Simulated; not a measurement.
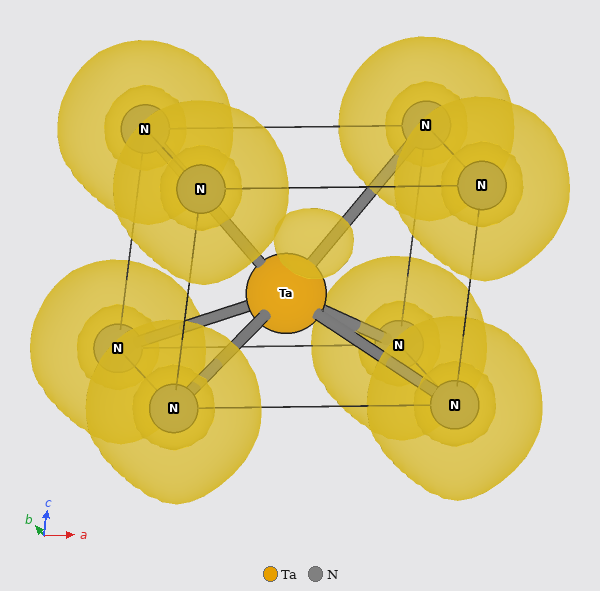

TaN. Isosurface of the electron localisation function at 0.65 (yellow), seen slightly off an axis. Only the valence region is drawn (cores and ρ < 0.01 e/Å³ removed). Sticks mark near contacts.

Space group P1; changed on purpose from its base cell (equal xy, yz and zx shear strains of +2 %, PAW files); computed pressure about −11 GPa in this cell.

Theory: DFT, LDA, PAW with the program's default frozen-core files, scalar-relativistic.

Core electrons are frozen (PAW), and the valence fields are smoothed inside the atomic spheres.

**Describe the localisation domains.**

The ELF exceeds this value in one region wrapped around N (its valence shell) and one pocket between the atoms, centred on no nucleus (multi-centre or interstitial), counted in one cell of 2 atoms. Any copies at cell faces, edges or corners count once.

Values along some short contacts:
Ta–N (2.20 Å): the ELF peaks at about 0.80 in the valence shell of N, 0.7 Å from its nucleus, and is about 0.20 at the midpoint: no localised pair shows between them. Ta–Ta (2.88 Å): the ELF is about 0.25 at the midpoint; no shared electron pair shows on this line.

Cost: the run behind this (2 atoms in its input) needed 21 s of wall time on one thread of Arm Neoverse V2, with a peak memory of 0.54 GiB. Launch command: `dft run input.yaml --threads 1 --pin off --max-ram 3072MiB --backend cpu --events-out ev --progress --plain --runs-dir out`. The host was shared, and the program was a development build.
